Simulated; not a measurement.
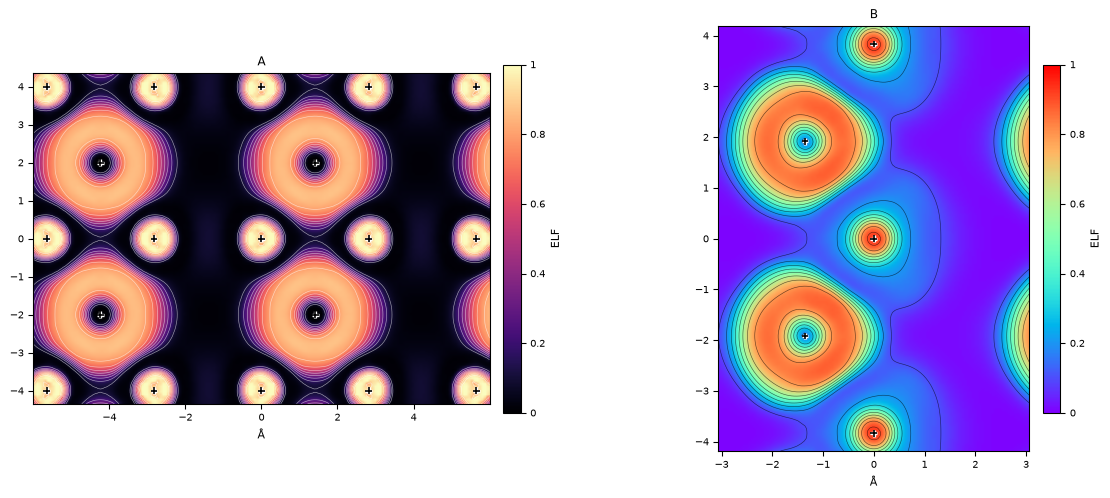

The electron localisation function of 2 systems, each on a plane through atoms (crosses mark nuclei in the plane).

Method: DFT PBE, scalar-relativistic, plane waves, PAW.

System 1: CuCl, the (011̄) plane of the conventional cell. Space group F-43m; a structure from a database of computed crystals, not necessarily the ambient phase; computed without spin polarisation.

```yaml
crystal:
  lattice:
    - [3.83585, -2.21463, 3.13158]
    - [0.00000, 4.42926, 3.13158]
    - [-3.83585, -2.21463, 3.13158]
  atoms:
    - { symbol: Cu, position: [0.00000, 0.00000, 0.50000] }
    - { symbol: Cu, position: [0.50000, 0.00000, 0.00000] }
    - { symbol: Cu, position: [0.00000, 0.50000, 0.00000] }
    - { symbol: Cu, position: [0.50000, 0.50000, 0.50000] }
    - { symbol: Cl, position: [0.24993, 0.24993, 0.24993] }
    - { symbol: Cl, position: [0.74993, 0.24993, 0.74993] }
    - { symbol: Cl, position: [0.24993, 0.74993, 0.74993] }
    - { symbol: Cl, position: [0.74993, 0.74993, 0.24993] }
```

System 2: Li2S, the (011) plane of the conventional cell. Space group Fm-3m; changed on purpose from its base cell (volume × 0.97).

```cif
data_structure
_symmetry_space_group_name_H-M 'P 1'
_symmetry_Int_Tables_number 1
_cell_length_a 5.6480
_cell_length_b 5.6480
_cell_length_c 5.6480
_cell_angle_alpha 90.000
_cell_angle_beta 90.000
_cell_angle_gamma 90.000
_cell_volume 180.17
loop_
_atom_site_label
_atom_site_type_symbol
_atom_site_fract_x
_atom_site_fract_y
_atom_site_fract_z
_atom_site_occupancy
Li1 Li 0.25000 0.25000 0.25000 1
Li2 Li 0.75000 0.75000 0.25000 1
Li3 Li 0.75000 0.25000 0.75000 1
Li4 Li 0.25000 0.75000 0.75000 1
Li5 Li 0.75000 0.25000 0.25000 1
Li6 Li 0.25000 0.75000 0.25000 1
Li7 Li 0.25000 0.25000 0.75000 1
Li8 Li 0.75000 0.75000 0.75000 1
S1 S 0.00000 0.00000 0.00000 1
S2 S 0.50000 0.50000 0.00000 1
S3 S 0.50000 0.00000 0.50000 1
S4 S 0.00000 0.50000 0.50000 1
```

> Match each panel to its system.

Panel A is system 2, Li2S: the plane holds Li and S. Li–S (2.45 Å): the ELF peaks at about 0.85 in the valence shell of S, 0.9 Å from its nucleus, and falls to about 0 next to Li; an ionic contact with no shared pair. Panel B is system 1, CuCl: the plane holds Cu and Cl. Cu–Cl (2.35 Å): the ELF peaks at about 0.90 in the valence shell of Cl, 0.7 Å from its nucleus, and is about 0.35 at the midpoint.

Wall times: PBE single point (3 atoms), 2.9 s on one thread of AMD EPYC (Zen 3); PBE cell relaxation (2 atoms), 79 s on one thread of Intel Xeon Platinum 8488C (Sapphire Rapids). Launch command: `dft run input.yaml --threads 1 --pin off --max-ram 2560MiB --backend cpu --events-out ev --progress --plain --runs-dir out`. This isn't a like-for-like benchmark. The hosts were shared, so the times are rough. The program was a development build.
